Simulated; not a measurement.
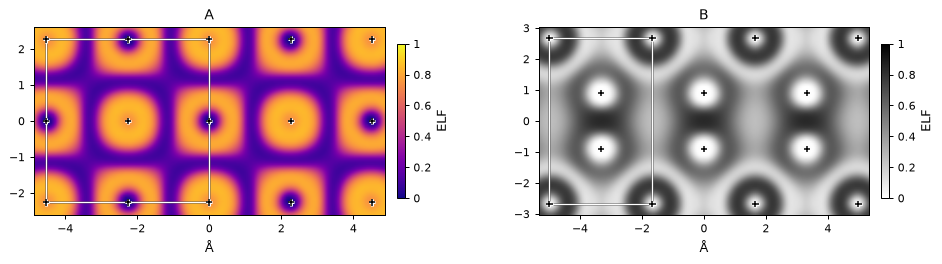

The ELF of 2 systems, each on a plane through atoms (crosses mark nuclei in the plane).

Theory: DFT r2SCAN, scalar-relativistic, plane waves, PAW.

System 1: NbB2, the (110) plane of the conventional cell. Space group P6/mmm; computed without spin polarisation.

```xyz
3
Lattice="3.1021 0.0000 0.0000 -1.5511 2.6865 0.0000 0.0000 0.0000 3.3234" Properties=species:S:1:pos:R:3 pbc="T T T"
Nb    0.0000    0.0000    0.0000
B     0.0000    1.7910    1.6617
B     1.5511    0.8955    1.6617
```

System 2: HfN, the (001) plane of the conventional cell. Space group Fm-3m; computed without spin polarisation.

```
CELL_PARAMETERS angstrom
4.52540 0.00000 0.00000
0.00000 4.52540 0.00000
0.00000 0.00000 4.52540
ATOMIC_POSITIONS crystal
Hf 0.00000 0.00000 0.00000
Hf 0.50000 0.50000 0.00000
Hf 0.50000 0.00000 0.50000
Hf 0.00000 0.50000 0.50000
N 0.50000 0.00000 0.00000
N 0.00000 0.50000 0.00000
N 0.00000 0.00000 0.50000
N 0.50000 0.50000 0.50000
```

Q: Which map belongs to which system?

A: Panel A is system 2, HfN: the plane holds Hf and N. Hf–N (2.26 Å): the ELF peaks at about 0.80 in the valence shell of N, 0.7 Å from its nucleus, and is about 0.15 at the midpoint (no shared electron pair shows on this line). Panel B is system 1, NbB2: the plane holds Nb and B. B–B (1.79 Å): the ELF peaks at about 0.85 between the atoms.

Cost: of two timed runs behind this (r2SCAN cell relaxation; inputs of 2 to 3 atoms), the shorter needed 34 s of wall time and the longer 66 s, on one thread of Arm Neoverse V1 or Intel Xeon Platinum 8259CL (Skylake/Cascade Lake). Launch command: `dft run input.yaml --threads 1 --pin off --max-ram 2560MiB --backend cpu --events-out ev --progress --plain --runs-dir out`. The hosts were shared with other jobs. The program was a development build.
